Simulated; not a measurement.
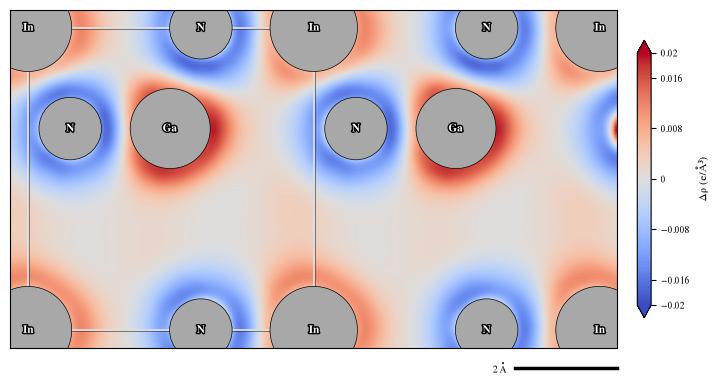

InGaN$_{2}$. Difference of the valence pseudo-densities of two functionals at the same geometry, on the (110) plane of the calculation cell: one of HSE06 and PBE less the other.

Both computed with an electronic-structure code (plane waves, PAW), on the same k-point mesh. Grey discs cover the atomic cores.

```cif
data_structure
_symmetry_space_group_name_H-M 'P 1'
_symmetry_Int_Tables_number 1
_cell_length_a 3.3961
_cell_length_b 3.3961
_cell_length_c 5.5602
_cell_angle_alpha 90.000
_cell_angle_beta 90.000
_cell_angle_gamma 120.000
_cell_volume 55.54
loop_
_atom_site_label
_atom_site_type_symbol
_atom_site_fract_x
_atom_site_fract_y
_atom_site_fract_z
_atom_site_occupancy
In1 In 0.00000 0.00000 0.99777 1
Ga1 Ga 0.66667 0.33333 0.49553 1
N1 N 0.66667 0.33333 0.14553 1
N2 N 0.00000 0.00000 0.60277 1
```

### Which was subtracted from which, and what does the map show?

It is PBE less HSE06. Against HSE06, PBE gives more density around In (+0.008 e/Å³ on average at 1.1 Å from the nucleus), more density around Ga (+0.010 e/Å³ on average at 1.0 Å from the nucleus) and less density around N (−0.014 e/Å³ on average at 0.8 Å from the nucleus).

Wall time of the runs with 4 atoms in the input: PBE cell relaxation, 27 s on one thread of Intel Xeon 6975P-C (Granite Rapids); HSE06 single point, 4.5 min on 2 threads of Arm Neoverse V2. The times give a sense of scale, and aren't a controlled comparison. The hosts were shared, and the program was a development build.
